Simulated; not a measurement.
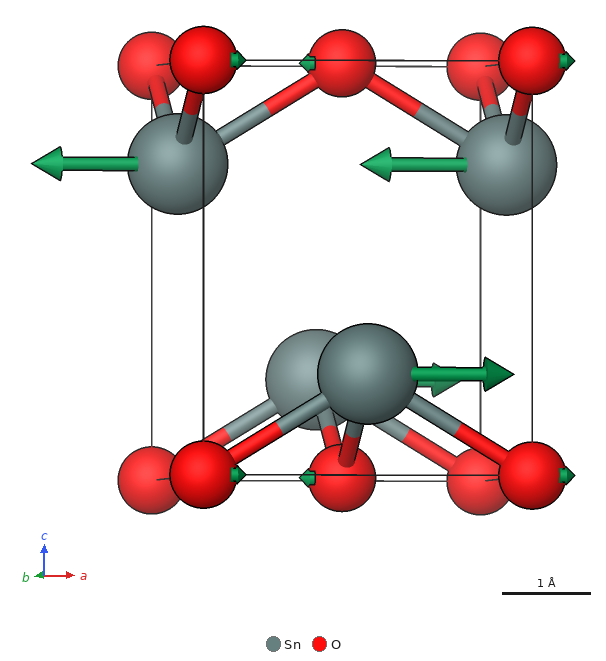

The lowest optical mode of crystalline SnO, space group P4/nmm (No. 129), at the zone centre. Displacements are drawn as green arrows; their common scale and sign are arbitrary. The picture is a ball-and-stick view of the cell of the calculation, seen from a free direction.

All numbers below come from DFT PBEsol, scalar-relativistic, plane waves, PAW.

The input:
```yaml
crystal:
  lattice:
    - [3.8008284495, 0.0, 0.0]
    - [0.0, 3.8008284495, 0.0]
    - [0.0, 0.0, 4.7352583715]
  atoms:
    - { symbol: Sn, position: [0.5, 0.0, 0.2439022707] }
    - { symbol: Sn, position: [0.0, 0.5, 0.7560977293] }
    - { symbol: O, position: [0.0, 0.0, 0.0] }
    - { symbol: O, position: [0.5, 0.5, 0.0] }
basis:
  ecutwfc: 420
kpoints:
  mp_grid: { grid: [12, 12, 10] }
hamiltonian:
  xc: pbesol
scf:
  occupations: { method: fermi_dirac, width: 0.15 }
output:
  eigenvalues: true
phonons:
  method: dfpt
  eigenvectors: true
```

Command:
```bash
dft run input.yaml --threads 1 --pin off --max-ram 4096MiB --backend cpu --events-out ev --progress --plain --runs-dir out
```

The frequencies depend somewhat on the k-mesh and the smearing.

Is this crystal at a minimum with respect to the drawn distortion?

Answer. Yes: this softest mode has a real frequency, and so have all others here. That speaks for this wave vector alone: the rest of the zone isn't judged here. This is the E_g mode (doubly degenerate; one member of the set is drawn) at 113 cm⁻¹, the lowest optical level, Raman-active by symmetry. All motion is along a; atoms of one kind move against one another, with no net shift of any sublattice.

Run time: the PBEsol phonon run behind this needed 4.3 min of wall time on one thread of Arm Neoverse V1, with a peak memory of 1.7 GiB. The host was shared, so the time is rough. The program was a development build.
